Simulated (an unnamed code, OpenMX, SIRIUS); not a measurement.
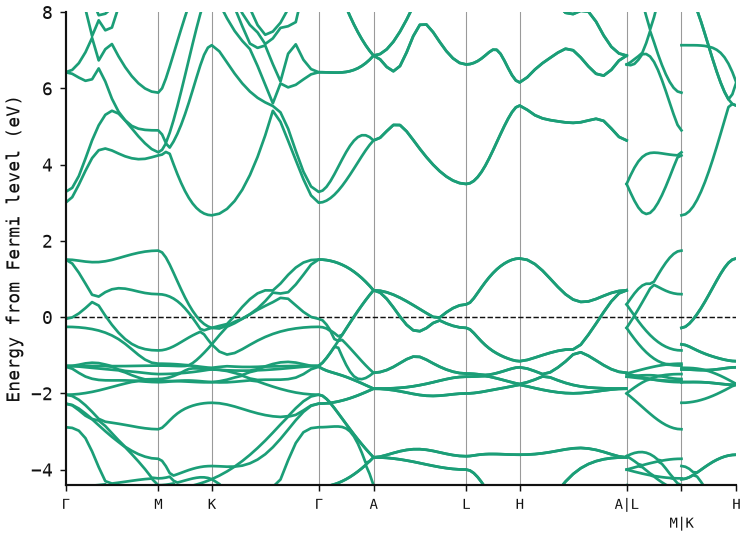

Band structure. Energies are counted from the Fermi level.

Which of these calculations gave it?
A. hexagonal-diamond (lonsdaleite-type) Si, space group P6_3/mmc (No. 194), 4 atoms in the cell (a = 3.831 Å, c = 6.333 Å (hexagonal axes)); LDA
B. NiAs-type NiSe, space group P6_3/mmc, 4 atoms in the cell (a = 3.661 Å, c = 5.356 Å (hexagonal axes)); PBE
C. fluorite-type PtAl₂, space group Fm-3m (No. 225), 3 atoms in the primitive cell (cubic a = 5.910 Å); LDA

Answer. B. A metal: bands cross the Fermi level along this path. At H the nearest levels lie 1.16 eV below and 1.54 eV above the Fermi level. A hexagonal (primitive) lattice: the path Γ–M–K–Γ–A–L–H–A|L–M|K–H runs through the special points of its Brillouin zone.

Method: PBE, JTH PAW, collinear spin, ferromagnetic start that ends with little or no moment, no spin-orbit coupling, 8×8×5 k mesh, 2400 eV cutoff, Fermi-Dirac smearing of 0.05 eV (unnamed code).

Spin-orbit coupling is left out, which matters for Se. The k mesh is thin for a metal, so its Fermi level is uncertain. Bands are joined in order of energy, so crossings between the computed points show as kinks or gaps.

Run times: 3 timed runs behind this (inputs of 3 to 4 atoms) took 2.6 to 3.8 min of wall time each, on 1 to 2 threads of various Arm Neoverse and Intel Xeon processors. The hosts were shared, so the times are rough. The unnamed code was a development build.
